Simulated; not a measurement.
# SnH$_{5}$CBr$_{3}$N$_{2}$: geometry relaxation (part 1 of 3)

SnH$_{5}$CBr$_{3}$N$_{2}$ (P1, 12 atoms in the cell), computed with DFT PBE+D3(BJ), scalar-relativistic, plane waves, PAW, no spin polarisation.

The structure derives from a Materials Project entry. It belongs to a series of runs on one base structure; here: all molecular ions turned at random, relaxed. Figures and captions count atoms from 1; the log counts them from 0 in places.

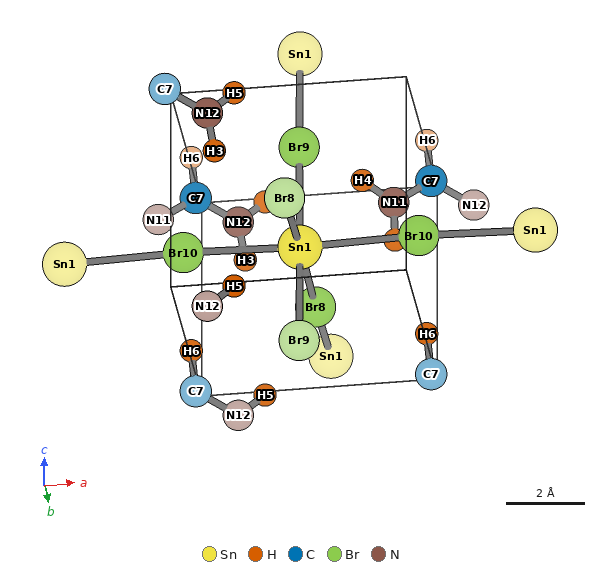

The input geometry (ball-and-stick view of the cell of the calculation, seen at an oblique angle; neighbours outside the cell are drawn fainter; atoms are numbered from 1 in the order of the input).

Input file
```yaml
crystal:
  lattice:
    - [6.1301730421, 0.0, 0.0]
    - [0.0, 4.0434339166, 4.2464941]
    - [0.0, -4.0434339166, 4.2464941]
  atoms:
    - { symbol: Sn, position: [0.5, 0.3722767081, 0.3722767081] }
    - { symbol: H, position: [-0.1546089981, 0.8151601158, 0.6284821766] }
    - { symbol: H, position: [0.1809403641, 1.0323439593, 0.7073121857] }
    - { symbol: H, position: [-0.2747122939, 0.6715121129, 0.8668334379] }
    - { symbol: H, position: [0.2660848586, 1.0215422944, 0.9938819418] }
    - { symbol: H, position: [-0.0168412293, 0.7911800537, 1.1184635153] }
    - { symbol: C, position: [-0.0048011977, 0.8443734932, 0.937677407] }
    - { symbol: Br, position: [0.5, 0.8747215138, 0.3461527489] }
    - { symbol: Br, position: [0.5, 0.3461527489, 0.8747215138] }
    - { symbol: Br, position: [0.0, 0.4089637017, 0.4089637017] }
    - { symbol: "N", position: [-0.1545845334, 0.7729564385, 0.7992374328] }
    - { symbol: "N", position: [0.1585230297, 0.9756148597, 0.8727952304] }
basis:
  ecutwfc: 420
kpoints:
  mp_grid: { grid: [4, 4, 4] }
hamiltonian:
  xc: pbe
  dispersion: d3bj
scf:
  occupations: { method: gaussian, width: 0.02 }
output:
  forces: true
  stress: true
  eigenvalues: true
relax:
  adjacent_minimum: "off"
  f_tol: 0.04
  max_steps: 70
  cell: { stress_tol: 0.2 }
```

Launch command:
```bash
dft run input.yaml --threads 2 --pin off --max-ram 5120MiB --backend cpu --events-out ev --progress --plain --runs-dir out
```

The program's output
```
Engine: dft, aarch64-unknown-linux-gnu
Pseudopotentials: kind: paw
Pseudopotential: Sn, paw, valence charge 14, recommended cutoff 420 eV (normal), Sn.paw
Pseudopotential: H, paw, valence charge 1, recommended cutoff 420 eV (normal), H.paw
Pseudopotential: C, paw, valence charge 4, recommended cutoff 420 eV (normal), C.paw
Pseudopotential: Br, paw, valence charge 7, recommended cutoff 420 eV (normal), Br.paw
Pseudopotential: N, paw, valence charge 5, recommended cutoff 420 eV (normal), N.paw
Functional definition: PBE
  parameter kappa = 0.804
  parameter beta = 0.06672455060314922
  exchange = pbe_x(kappa = kappa, mu = beta*pi^2/3)
  correlation = pbe_c(beta = beta)
Crystal: 12 atoms, lattice volume = 210.515 Å³
Basis set: ecut = 420 eV, 4119 PW (Γ), exchange–correlation on 90×80×80 points (8 copies of the dense FFT grid, shifted against one another)
Bands: 39, of which v1, the nominal top of the filled ones, is band 27 counted from 1 (26 counted from 0)
Symmetry: 1 space group operations
Space group: P1 (ITA 1), of the structure as read, at distance tolerance 5.9e-5 Å
k-points: 36 of 64 (time reversal used)
Non-local potential: Sn, projectors of the file, l = 0: 2, l = 1: 2, l = 2: 2, l = 3: 2
Non-local potential: H, projectors of the file, l = 0: 2, l = 1: 1
Non-local potential: C, projectors of the file, l = 0: 2, l = 1: 2, l = 2: 1
Non-local potential: Br, projectors of the file, l = 0: 2, l = 1: 2, l = 2: 2
Non-local potential: N, projectors of the file, l = 0: 2, l = 1: 2, l = 2: 1
PAW form: soft (Blöchl's): semilocal exchange-correlation on the pseudo side does not see the compensation charge
PAW one-centre angular grid: Sn, 590 points (default); XC on 64 Gauss nodes
PAW one-centre angular grid: H, 110 points (default); XC on 64 Gauss nodes
PAW one-centre angular grid: C, 110 points (default); XC on 64 Gauss nodes
PAW one-centre angular grid: Br, 110 points (default); XC on 64 Gauss nodes
PAW one-centre angular grid: N, 110 points (default); XC on 64 Gauss nodes
Initial density: superposition of atomic densities (neutral atoms: chi_scale 0, normalization atom), corrected by the library's trained network
Initial wavefunctions: pseudopotential atomic-orbital guess
Functional: x = pbe(κ = 0.804, μ = 0.2195149727645171), c = pbe(β = 0.06672455060314922)
SCF iter   1: F=—  HF=-15478.613816 eV  |F-HF|=—  |Δ(HF+E_count)|=         —  Δρ=3.32e-3  dr2=3.76e-2  ethr=1.77e-3  ⟨swp⟩=7.2  Hψ=7198  notcnv=0  defer=28
preconditioner: auto → Resta (q_TF=auto, 2.175 Å⁻¹)  ε∞=2.9  [insulator: Δε(μ)=0.768 eV  Ē_g=11.745 eV  σ=0.020 eV  W_gap=1.00  n_scr=32 (ndim 8)  ℏωp=16.2 eV  f_vac=0.101  D(μ)=0.00/eV (n_scr^D=0)  ε∞_Penn≈2.9]
SCF iter   2: F=—  HF=-15478.604349 eV  |F-HF|=—  |Δ(HF+E_count)|=   9.47e-3  Δρ=1.56e-3  dr2=8.07e-3  ethr=6.96e-5  ⟨swp⟩=2.0  Hψ=2318  notcnv=0  defer=269
SCF iter   3: F=—  HF=-15478.602083 eV  |F-HF|=—  |Δ(HF+E_count)|=   2.27e-3  Δρ=4.52e-4  dr2=7.94e-4  ethr=1.49e-5  ⟨swp⟩=2.0  Hψ=1910  notcnv=0  defer=269
SCF iter   4: F=—  HF=-15478.602128 eV  |F-HF|=—  |Δ(HF+E_count)|=   4.45e-5  Δρ=3.15e-4  dr2=2.45e-4  ethr=1.47e-6  ⟨swp⟩=2.0  Hψ=1968  notcnv=0  defer=269
SCF iter   5: F=—  HF=-15478.602117 eV  |F-HF|=—  |Δ(HF+E_count)|=   1.03e-5  Δρ=1.10e-4  dr2=2.86e-5  ethr=4.54e-7  ⟨swp⟩=2.0  Hψ=1862  notcnv=0  defer=269
SCF iter   6: F=—  HF=-15478.602066 eV  |F-HF|=—  |Δ(HF+E_count)|=   5.14e-5  Δρ=2.90e-5  dr2=2.37e-6  ethr=5.29e-8  ⟨swp⟩=2.0  Hψ=1881  notcnv=0  defer=269
SCF iter   7: F=—  HF=-15478.602069 eV  |F-HF|=—  |Δ(HF+E_count)|=   2.48e-6  Δρ=1.47e-5  dr2=4.74e-7  ethr=4.39e-9  ⟨swp⟩=2.0  Hψ=1932  notcnv=0  defer=269
SCF iter   8: F=-15478.602069 eV  HF=-15478.602069 eV  |F-HF|=3.43e-8  |Δ(HF+E_count)|=   2.32e-7  Δρ=4.50e-6  dr2=6.24e-8  ethr=1.85e-10  ⟨swp⟩=12.9  Hψ=8433  notcnv=0
SCF 1 converged in 8 iterations: F = -15478.602069 eV  dr2 = 6.24e-8
  greatest PAW one-centre occupation: 0.993 electrons in one spin orbital (limit 2), on the Sn atom at site 0 (counted from 0), in its partial waves of l = 2
relax step   1: F+E_penalty+E_count = -15478.60206878 eV  Δ(F+E_penalty+E_count) = +0.000e0 eV  max|allowed force component| = 4.847e-1 eV/Å  Δτ_max = 0.0000 Å  P = +0.644 GPa  Ω = 210.515 Å³  (8 SCF iters, dr2 threshold 1.00e-7 eV, accepted)
Crystal: 12 atoms, lattice volume = 212.734 Å³
Basis set: ecut = 420 eV, 4135 PW (Γ), exchange–correlation on 90×80×80 points (8 copies of the dense FFT grid, shifted against one another)
Initial density: handed on by an earlier stage of this run
Initial wavefunctions: those handed on with the density
iter 1 solved again at ethr=1.62e-4 eV; its pass at ethr=3.10e-3 eV (dr2=8.73e-2 eV) is discarded
SCF iter   1: F=—  HF=-15478.830127 eV  |F-HF|=—  |Δ(HF+E_count)|=         —  Δρ=8.85e-3  dr2=8.79e-2  ethr=1.62e-4  ⟨swp⟩=3.5  Hψ=8506  notcnv=0
preconditioner: auto → Resta (q_TF=auto, 2.171 Å⁻¹)  ε∞=2.9  [insulator: Δε(μ)=0.844 eV  Ē_g=11.725 eV  σ=0.020 eV  W_gap=1.00  n_scr=32 (ndim 8)  ℏωp=16.1 eV  f_vac=0.080  D(μ)=0.00/eV (n_scr^D=0)  ε∞_Penn≈2.9]
SCF iter   2: F=—  HF=-15478.819537 eV  |F-HF|=—  |Δ(HF+E_count)|=   1.06e-2  Δρ=4.31e-3  dr2=1.90e-2  ethr=1.62e-4  ⟨swp⟩=4.0  Hψ=2803  notcnv=0
SCF iter   3: F=—  HF=-15478.820451 eV  |F-HF|=—  |Δ(HF+E_count)|=   9.13e-4  Δρ=7.48e-4  dr2=1.04e-3  ethr=3.51e-5  ⟨swp⟩=2.3  Hψ=2419  notcnv=0
SCF iter   4: F=—  HF=-15478.820751 eV  |F-HF|=—  |Δ(HF+E_count)|=   3.00e-4  Δρ=2.12e-4  dr2=1.38e-4  ethr=1.92e-6  ⟨swp⟩=2.0  Hψ=2603  notcnv=0
SCF iter   5: F=—  HF=-15478.820832 eV  |F-HF|=—  |Δ(HF+E_count)|=   8.19e-5  Δρ=1.81e-4  dr2=7.25e-5  ethr=2.55e-7  ⟨swp⟩=2.0  Hψ=2157  notcnv=0
SCF iter   6: F=—  HF=-15478.820827 eV  |F-HF|=—  |Δ(HF+E_count)|=   5.05e-6  Δρ=3.57e-5  dr2=2.93e-6  ethr=1.34e-7  ⟨swp⟩=2.0  Hψ=2023  notcnv=0
SCF iter   7: F=-15478.820830 eV  HF=-15478.820830 eV  |F-HF|=2.15e-7  |Δ(HF+E_count)|=   2.60e-6  Δρ=9.29e-6  dr2=2.28e-7  ethr=2.22e-9  ⟨swp⟩=9.0  Hψ=7489  notcnv=0
SCF 2 converged in 7 iterations: F = -15478.820830 eV  dr2 = 2.28e-7
relax step   2: F+E_penalty+E_count = -15478.82083016 eV  Δ(F+E_penalty+E_count) = -2.188e-1 eV  max|allowed force component| = 2.692e-1 eV/Å  Δτ_max = 0.1946 Å  P = -0.149 GPa  Ω = 212.734 Å³  energy of the carried Pulay correction = -2.577e-3 eV  (7 SCF iters, dr2 threshold 1.20e-6 eV, accepted)
Crystal: 12 atoms, lattice volume = 208.136 Å³
Basis set: ecut = 420 eV, 4033 PW (Γ), exchange–correlation on 90×80×80 points (8 copies of the dense FFT grid, shifted against one another)
iter 1 solved again at ethr=9.79e-5 eV; its pass at ethr=3.10e-3 eV (dr2=5.29e-2 eV) is discarded
SCF iter   1: F=—  HF=-15478.888780 eV  |F-HF|=—  |Δ(HF+E_count)|=         —  Δρ=7.77e-3  dr2=5.41e-2  ethr=9.79e-5  ⟨swp⟩=4.1  Hψ=8316  notcnv=0
preconditioner: auto → Resta (q_TF=auto, 2.179 Å⁻¹)  ε∞=2.9  [insulator: Δε(μ)=0.783 eV  Ē_g=11.762 eV  σ=0.020 eV  W_gap=1.00  n_scr=32 (ndim 8)  ℏωp=16.3 eV  f_vac=0.062  D(μ)=0.00/eV (n_scr^D=0)  ε∞_Penn≈2.9]
SCF iter   2: F=—  HF=-15478.884935 eV  |F-HF|=—  |Δ(HF+E_count)|=   3.85e-3  Δρ=3.96e-3  dr2=1.38e-2  ethr=9.79e-5  ⟨swp⟩=2.0  Hψ=1897  notcnv=0
SCF iter   3: F=—  HF=-15478.885901 eV  |F-HF|=—  |Δ(HF+E_count)|=   9.66e-4  Δρ=5.93e-4  dr2=7.38e-4  ethr=2.56e-5  ⟨swp⟩=2.2  Hψ=2459  notcnv=0
SCF iter   4: F=—  HF=-15478.885871 eV  |F-HF|=—  |Δ(HF+E_count)|=   3.02e-5  Δρ=2.77e-4  dr2=1.96e-4  ethr=1.37e-6  ⟨swp⟩=2.0  Hψ=2042  notcnv=0
SCF iter   5: F=—  HF=-15478.885896 eV  |F-HF|=—  |Δ(HF+E_count)|=   2.45e-5  Δρ=8.41e-5  dr2=2.62e-5  ethr=3.62e-7  ⟨swp⟩=2.0  Hψ=1984  notcnv=0
SCF iter   6: F=—  HF=-15478.885911 eV  |F-HF|=—  |Δ(HF+E_count)|=   1.57e-5  Δρ=2.95e-5  dr2=3.02e-6  ethr=4.85e-8  ⟨swp⟩=2.0  Hψ=1990  notcnv=0
SCF iter   7: F=-15478.885914 eV  HF=-15478.885914 eV  |F-HF|=9.21e-8  |Δ(HF+E_count)|=   2.89e-6  Δρ=1.82e-5  dr2=6.61e-7  ethr=2.22e-9  ⟨swp⟩=9.2  Hψ=7634  notcnv=0
SCF 3 converged in 7 iterations: F = -15478.885914 eV  dr2 = 6.61e-7
relax step   3: F+E_penalty+E_count = -15478.88591421 eV  Δ(F+E_penalty+E_count) = -6.508e-2 eV  max|allowed force component| = 2.987e-1 eV/Å  Δτ_max = 0.1067 Å  P = -0.173 GPa  Ω = 208.136 Å³  energy of the carried Pulay correction = +2.794e-3 eV  (7 SCF iters, dr2 threshold 1.20e-6 eV, accepted)
Crystal: 12 atoms, lattice volume = 206.340 Å³
Basis set: ecut = 420 eV, 3999 PW (Γ), exchange–correlation on 90×80×80 points (8 copies of the dense FFT grid, shifted against one another)
iter 1 solved again at ethr=7.02e-5 eV; its pass at ethr=3.10e-3 eV (dr2=3.79e-2 eV) is discarded
SCF iter   1: F=—  HF=-15478.911274 eV  |F-HF|=—  |Δ(HF+E_count)|=         —  Δρ=6.44e-3  dr2=3.81e-2  ethr=7.02e-5  ⟨swp⟩=3.7  Hψ=7847  notcnv=0
preconditioner: auto → Resta (q_TF=auto, 2.182 Å⁻¹)  ε∞=2.9  [insulator: Δε(μ)=0.804 eV  Ē_g=11.792 eV  σ=0.020 eV  W_gap=1.00  n_scr=32 (ndim 8)  ℏωp=16.3 eV  f_vac=0.063  D(μ)=0.00/eV (n_scr^D=0)  ε∞_Penn≈2.9]
SCF iter   2: F=—  HF=-15478.906699 eV  |F-HF|=—  |Δ(HF+E_count)|=   4.57e-3  Δρ=3.23e-3  dr2=8.89e-3  ethr=7.02e-5  ⟨swp⟩=2.0  Hψ=2236  notcnv=0
SCF iter   3: F=—  HF=-15478.906395 eV  |F-HF|=—  |Δ(HF+E_count)|=   3.04e-4  Δρ=4.66e-4  dr2=3.75e-4  ethr=1.65e-5  ⟨swp⟩=2.0  Hψ=2448  notcnv=0
SCF iter   4: F=—  HF=-15478.906314 eV  |F-HF|=—  |Δ(HF+E_count)|=   8.12e-5  Δρ=1.57e-4  dr2=6.01e-5  ethr=6.94e-7  ⟨swp⟩=2.0  Hψ=2208  notcnv=0
SCF iter   5: F=—  HF=-15478.906327 eV  |F-HF|=—  |Δ(HF+E_count)|=   1.31e-5  Δρ=5.71e-5  dr2=1.11e-5  ethr=1.11e-7  ⟨swp⟩=2.0  Hψ=2073  notcnv=0
SCF iter   6: F=—  HF=-15478.906332 eV  |F-HF|=—  |Δ(HF+E_count)|=   4.87e-6  Δρ=2.60e-5  dr2=1.65e-6  ethr=2.05e-8  ⟨swp⟩=2.0  Hψ=2172  notcnv=0
SCF iter   7: F=-15478.906333 eV  HF=-15478.906333 eV  |F-HF|=1.59e-7  |Δ(HF+E_count)|=   8.51e-7  Δρ=1.46e-5  dr2=4.81e-7  ethr=2.22e-9  ⟨swp⟩=8.7  Hψ=7250  notcnv=0
SCF 4 converged in 7 iterations: F = -15478.906333 eV  dr2 = 4.81e-7
relax step   4: F+E_penalty+E_count = -15478.90633291 eV  Δ(F+E_penalty+E_count) = -2.042e-2 eV  max|allowed force component| = 1.743e-1 eV/Å  Δτ_max = 0.0867 Å  P = -0.095 GPa  Ω = 206.340 Å³  energy of the carried Pulay correction = +4.924e-3 eV  (7 SCF iters, dr2 threshold 1.20e-6 eV, accepted)
Crystal: 12 atoms, lattice volume = 204.862 Å³
Basis set: ecut = 420 eV, 3985 PW (Γ), exchange–correlation on 90×80×80 points (8 copies of the dense FFT grid, shifted against one another)
iter 1 solved again at ethr=4.33e-4 eV; its pass at ethr=3.10e-3 eV (dr2=2.34e-1 eV) is discarded
SCF iter   1: F=—  HF=-15478.938133 eV  |F-HF|=—  |Δ(HF+E_count)|=         —  Δρ=1.46e-2  dr2=2.40e-1  ethr=4.33e-4  ⟨swp⟩=3.3  Hψ=7992  notcnv=0
preconditioner: auto → Resta (q_TF=auto, 2.185 Å⁻¹)  ε∞=2.9  [insulator: Δε(μ)=1.090 eV  Ē_g=11.864 eV  σ=0.020 eV  W_gap=1.00  n_scr=32 (ndim 8)  ℏωp=16.4 eV  f_vac=0.062  D(μ)=0.00/eV (n_scr^D=0)  ε∞_Penn≈2.9]
SCF iter   2: F=—  HF=-15478.900830 eV  |F-HF|=—  |Δ(HF+E_count)|=   3.73e-2  Δρ=7.31e-3  dr2=5.35e-2  ethr=4.33e-4  ⟨swp⟩=2.1  Hψ=1861  notcnv=0
SCF iter   3: F=—  HF=-15478.897368 eV  |F-HF|=—  |Δ(HF+E_count)|=   3.46e-3  Δρ=8.70e-4  dr2=1.40e-3  ethr=9.91e-5  ⟨swp⟩=2.8  Hψ=2352  notcnv=0
SCF iter   4: F=—  HF=-15478.897687 eV  |F-HF|=—  |Δ(HF+E_count)|=   3.19e-4  Δρ=2.98e-4  dr2=2.69e-4  ethr=2.58e-6  ⟨swp⟩=2.0  Hψ=2682  notcnv=0
SCF iter   5: F=—  HF=-15478.897706 eV  |F-HF|=—  |Δ(HF+E_count)|=   1.92e-5  Δρ=2.20e-4  dr2=1.11e-4  ethr=4.98e-7  ⟨swp⟩=2.0  Hψ=2114  notcnv=0
SCF iter   6: F=—  HF=-15478.897703 eV  |F-HF|=—  |Δ(HF+E_count)|=   3.00e-6  Δρ=5.74e-5  dr2=9.08e-6  ethr=2.05e-7  ⟨swp⟩=2.0  Hψ=2036  notcnv=0
SCF iter   7: F=-15478.897709 eV  HF=-15478.897708 eV  |F-HF|=7.40e-7  |Δ(HF+E_count)|=   4.98e-6  Δρ=1.66e-5  dr2=7.18e-7  ethr=2.22e-9  ⟨swp⟩=10.1  Hψ=8040  notcnv=0
SCF 5 converged in 7 iterations: F = -15478.897709 eV  dr2 = 7.18e-7
  greatest PAW one-centre occupation: 0.992 electrons in one spin orbital (limit 2), on the Sn atom at site 0 (counted from 0), in its partial waves of l = 2
relax step   5: F+E_penalty+E_count = -15478.89770913 eV  Δ(F+E_penalty+E_count) = +8.624e-3 eV  max|allowed force component| = 4.649e-1 eV/Å  Δτ_max = 0.1940 Å  P = +0.292 GPa  Ω = 204.862 Å³  energy of the carried Pulay correction = +6.691e-3 eV  (7 SCF iters, dr2 threshold 1.20e-6 eV, rejected (line search))
Crystal: 12 atoms, lattice volume = 207.608 Å³
Basis set: ecut = 420 eV, 4023 PW (Γ), exchange–correlation on 90×80×80 points (8 copies of the dense FFT grid, shifted against one another)
iter 1 solved again at ethr=1.66e-4 eV; its pass at ethr=3.10e-3 eV (dr2=8.97e-2 eV) is discarded
SCF iter   1: F=—  HF=-15478.947913 eV  |F-HF|=—  |Δ(HF+E_count)|=         —  Δρ=8.08e-3  dr2=9.14e-2  ethr=1.66e-4  ⟨swp⟩=3.3  Hψ=8000  notcnv=0
preconditioner: auto → Resta (q_TF=auto, 2.180 Å⁻¹)  ε∞=2.9  [insulator: Δε(μ)=1.015 eV  Ē_g=11.839 eV  σ=0.020 eV  W_gap=1.00  n_scr=32 (ndim 8)  ℏωp=16.3 eV  f_vac=0.071  D(μ)=0.00/eV (n_scr^D=0)  ε∞_Penn≈2.9]
SCF iter   2: F=—  HF=-15478.931086 eV  |F-HF|=—  |Δ(HF+E_count)|=   1.68e-2  Δρ=4.02e-3  dr2=1.98e-2  ethr=1.66e-4  ⟨swp⟩=2.9  Hψ=2232  notcnv=0
SCF iter   3: F=—  HF=-15478.928952 eV  |F-HF|=—  |Δ(HF+E_count)|=   2.13e-3  Δρ=7.84e-4  dr2=1.20e-3  ethr=3.66e-5  ⟨swp⟩=3.1  Hψ=2470  notcnv=0
SCF iter   4: F=—  HF=-15478.928986 eV  |F-HF|=—  |Δ(HF+E_count)|=   3.38e-5  Δρ=4.14e-4  dr2=3.81e-4  ethr=2.23e-6  ⟨swp⟩=2.0  Hψ=2302  notcnv=0  defer=1
SCF iter   5: F=—  HF=-15478.928947 eV  |F-HF|=—  |Δ(HF+E_count)|=   3.90e-5  Δρ=9.18e-5  dr2=3.06e-5  ethr=7.05e-7  ⟨swp⟩=2.0  Hψ=1973  notcnv=0  defer=1
SCF iter   6: F=—  HF=-15478.928972 eV  |F-HF|=—  |Δ(HF+E_count)|=   2.52e-5  Δρ=4.08e-5  dr2=4.60e-6  ethr=5.67e-8  ⟨swp⟩=2.0  Hψ=2014  notcnv=0  defer=1
SCF iter   7: F=—  HF=-15478.928904 eV  |F-HF|=—  |Δ(HF+E_count)|=   6.78e-5  Δρ=1.84e-5  dr2=7.67e-7  ethr=8.52e-9  ⟨swp⟩=2.0  Hψ=2116  notcnv=0  defer=1
SCF iter   8: F=—  HF=-15478.928904 eV  |F-HF|=—  |Δ(HF+E_count)|=   3.13e-7  Δρ=4.85e-6  dr2=6.02e-8  ethr=1.42e-9  ⟨swp⟩=2.0  Hψ=2076  notcnv=0  defer=1
SCF iter   9: F=—  HF=-15478.928904 eV  |F-HF|=—  |Δ(HF+E_count)|=   9.95e-8  Δρ=1.29e-6  dr2=4.70e-9  ethr=1.11e-10  ⟨swp⟩=2.0  Hψ=2029  notcnv=0  defer=1
SCF iter  10: F=-15478.928904 eV  HF=-15478.928904 eV  |F-HF|=3.82e-10  |Δ(HF+E_count)|=   1.11e-8  Δρ=3.67e-7  dr2=4.42e-10  ethr=3.56e-12  ⟨swp⟩=7.2  Hψ=6111  notcnv=0
SCF 6 converged in 10 iterations: F = -15478.928904 eV  dr2 = 4.42e-10
relax step   6: F+E_penalty+E_count = -15478.92890432 eV  Δ(F+E_penalty+E_count) = -2.257e-2 eV  max|allowed force component| = 1.591e-1 eV/Å  Δτ_max = 0.0934 Å  P = +0.033 GPa  Ω = 207.608 Å³  energy of the carried Pulay correction = +3.418e-3 eV  (10 SCF iters, accepted)
Crystal: 12 atoms, lattice volume = 208.873 Å³
Basis set: ecut = 420 eV, 4053 PW (Γ), exchange–correlation on 90×80×80 points (8 copies of the dense FFT grid, shifted against one another)
iter 1 solved again at ethr=7.18e-5 eV; its pass at ethr=3.10e-3 eV (dr2=3.88e-2 eV) is discarded
```

Timing: the PBE+D3(BJ) cell relaxation behind this (12 atoms in its input) took 3.9 min (wall time) on 2 threads of Arm Neoverse V1, with a peak memory of 0.6 GiB. The host was shared with other jobs. The program was a development build.
